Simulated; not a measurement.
# Calculations on Mg₃Sb₂

Part 1: Relaxation

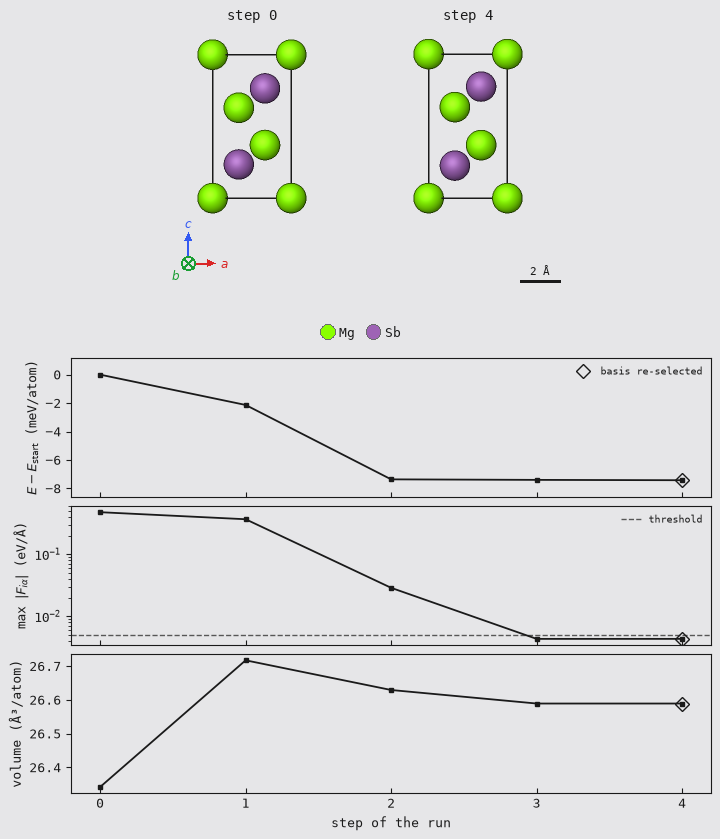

First and last geometry of a relaxation of crystalline Mg3Sb2 (set up in P-3m1), with the history of the run. A spheres-only model of the cell of the calculation, seen along the b axis.

Theory: DFT PBE, scalar-relativistic, plane waves, PAW.

The input:
```yaml
crystal:
  lattice:
    - [4.5820006928, 0.0, 0.0]
    - [-2.2910003464, 3.9681290001, 0.0]
    - [0.0, 0.0, 7.244]
  atoms:
    - { symbol: Mg, position: [0.3333333333, 0.6666666667, 0.63] }
    - { symbol: Mg, position: [0.6666666667, 0.3333333333, 0.37] }
    - { symbol: Mg, position: [0.0, 0.0, 0.0] }
    - { symbol: Sb, position: [0.3333333333, 0.6666666667, 0.235] }
    - { symbol: Sb, position: [0.6666666667, 0.3333333333, 0.765] }
basis:
  ecutwfc: 420
kpoints:
  mp_grid: { grid: [12, 12, 6] }
hamiltonian:
  xc: pbe
scf:
  occupations: { method: gaussian, width: 0.01 }
output:
  forces: true
  stress: true
  eigenvalues: true
  write_density: true
  write_potential: true
  elf: true
  volumetric_format: npy
relax:
  adjacent_minimum: "off"
  f_tol: 0.005
  max_steps: 80
  cell: { stress_tol: 0.05 }
```

Run as
```bash
dft run input.yaml --threads 1 --pin off --max-ram 2560MiB --backend cpu --events-out ev --progress --plain --runs-dir out
```

Read the history and describe the run.

Answer. It converged. Over 3 accepted moves (4 points after the start) the energy falls by 7.4 meV per atom. The largest force component goes from 0.48 to 0.0043 eV/Å. The pressure goes from 0.90 to 0.02 GPa. The SCF was repeated once at an unchanged geometry on a basis and grid sized afresh for the cell, which shifted the energy by less than 0.05 meV per atom at most. The largest moves relative to the cell, 0.068 Å, are those of Sb4 and Sb5. Sb5 goes along +c. Largest moves by element: Sb 0.068 Å, Mg 0.014 Å. The volume changes by +0.9 %, with a = b 4.582 → 4.594 Å (+0.3 %), c 7.244 → 7.274 Å (+0.4 %). Among the contacts that change: Mg1–Sb4 2.861 → 2.956 Å, Mg1–Sb5 2.820 → 2.847 Å, Mg3–Sb4 3.146 → 3.119 Å. The space group stays P-3m1 (No. 164).

Part 2: Relaxation

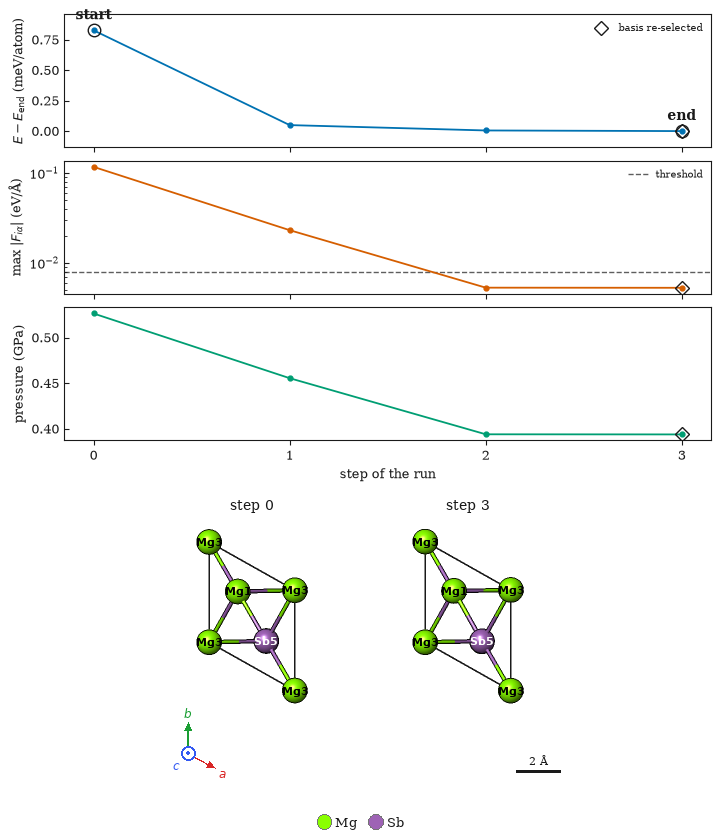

First and last geometry of a relaxation of a crystal of Mg$_{3}$Sb$_{2}$ (set up in C2/m), with the history of the run. A ball-and-stick model of the cell of the calculation, seen along the c axis.

Case: uniaxial strain along a of -2.0 %; b, c and atoms relaxed.

Method: DFT PBE, scalar-relativistic, plane waves, PAW.

The input:
```yaml
crystal:
  lattice:
    - [4.5019897185, 0.0, 0.0]
    - [-2.2509948592, 3.9982976032, 0.0]
    - [0.0, 0.0, 7.3106468046]
  atoms:
    - { symbol: Mg, position: [0.3333333333, 0.6666666667, 0.6319625079] }
    - { symbol: Mg, position: [0.6666666667, 0.3333333333, 0.3680374921] }
    - { symbol: Mg, position: [0.0, 0.0, 0.0] }
    - { symbol: Sb, position: [0.3333333333, 0.6666666667, 0.22562742] }
    - { symbol: Sb, position: [0.6666666667, 0.3333333333, 0.77437258] }
basis:
  ecutwfc: 420
kpoints:
  mp_grid: { grid: [12, 12, 6] }
hamiltonian:
  xc: pbe
scf:
  occupations: { method: gaussian, width: 0.01 }
output:
  forces: true
  stress: true
  eigenvalues: true
relax:
  adjacent_minimum: "off"
  f_tol: 0.008
  max_steps: 40
  cell: { stress_tol: 0.015, fix: [a, angles] }
```

Launched with:
```bash
dft run input.yaml --threads 1 --pin off --max-ram 2560MiB --backend cpu --events-out ev --progress --plain --runs-dir out
```

**What do the curves and the structures tell?**

It converged. The largest moves relative to the cell, 0.024 Å, are those of Mg1 and Mg2. Mg1 goes roughly along [1 2 0]. By element the largest moves are Mg 0.024 Å, Sb 0.011 Å. The volume changes by +0.2 %, with a unchanged at 4.502 Å, b 4.588 → 4.607 Å (+0.4 %), c 7.311 → 7.296 Å (−0.2 %). Near-neighbour distances that change, for instance: Mg1–Sb5 2.816 → 2.835 Å, Mg1–Sb5 (another image) 2.862 → 2.842 Å, Mg3–Sb4 3.135 → 3.151 Å, Mg1–Sb4 2.971 → 2.960 Å. Within 0.06 Å the space group is C2/m at the start and C2/m at the end; at a tighter tolerance it can be lower. Over 2 accepted moves (3 points after the start) the energy falls by 0.8 meV per atom. The largest force component goes from 0.12 to 0.0053 eV/Å. The pressure goes from 0.53 to 0.39 GPa. At 1 point the geometry stayed and the basis and grid were re-selected for the new cell (energy shift of less than 0.05 meV per atom at most each time).

| step | E − E(0), meV/atom | largest force component, eV/Å | pressure, GPa | volume, Å³/atom | note |
| --- | --- | --- | --- | --- | --- |
| 0 | 0.00 | 0.1170 | 0.53 | 26.319 |  |
| 1 | -0.78 | 0.0231 | 0.46 | 26.343 |  |
| 2 | -0.82 | 0.0053 | 0.39 | 26.374 |  |
| 3 | -0.83 | 0.0053 | 0.39 | 26.374 | same geometry, new basis |

Part 3: A change

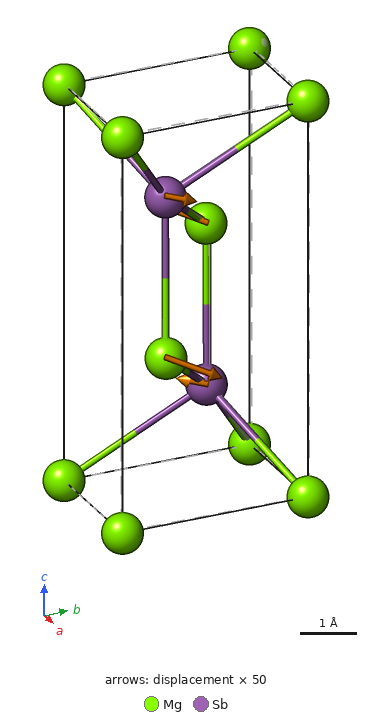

Crystalline Mg3Sb2 (set up in P-3m1), drawn pale, and a changed version of it, drawn solid. The orange arrows show how the atoms are displaced (without the part that the change of the cell carries along), magnified 50 times. Style: ball-and-stick. Shown: the cell of the calculation, slightly off an axis.

These are results of DFT PBE, scalar-relativistic, plane waves, PAW, not measurements. (plane-wave cutoff 420 eV; k-point mesh 12 × 12 × 6; occupations gaussian; smearing width 0.01 eV; no spin polarisation)

**Describe the change and its computed effect.**

Uniaxial strain along a, +2.0 %, is applied. The b and c axes and the atoms are relaxed. It costs 1.6 meV per atom. The pressure goes from 0.0 to −0.3 GPa. The principal stresses (compression positive) are 0.2 GPa along [1 2 −1], −0.2 GPa along [1 2 1], −1.0 GPa along a. The drawn cell changes as follows: a 4.594 → 4.686 Å (+2.0 %), b 4.594 → 4.586 Å (−0.2 %), c 7.274 → 7.250 Å (−0.3 %), γ 120.0° → 120.6°; the volume changes by +0.8 %. The largest moves relative to the cell, 0.023 Å, are those of Mg atoms. Largest moves by element: Mg 0.023 Å, Sb 0.012 Å. Near-neighbour distances before and after: Mg–Sb 3.119 → 3.089 to 3.154 Å, Mg–Sb 2.847 → 2.853 to 2.860 Å. The space group (tolerance 0.01 Å) goes from P-3m1 (No. 164) to C2/m (No. 12).

Wall times with 5 atoms in the input, where recorded: PBE single point, 29 s; PBE cell relaxation (3 runs), 66 s to 8.7 min each. They ran on one thread of Arm Neoverse V1 or Intel Xeon 6975P-C (Granite Rapids). The times give a sense of scale, and aren't a controlled comparison. The hosts were shared, and the program was a development build.
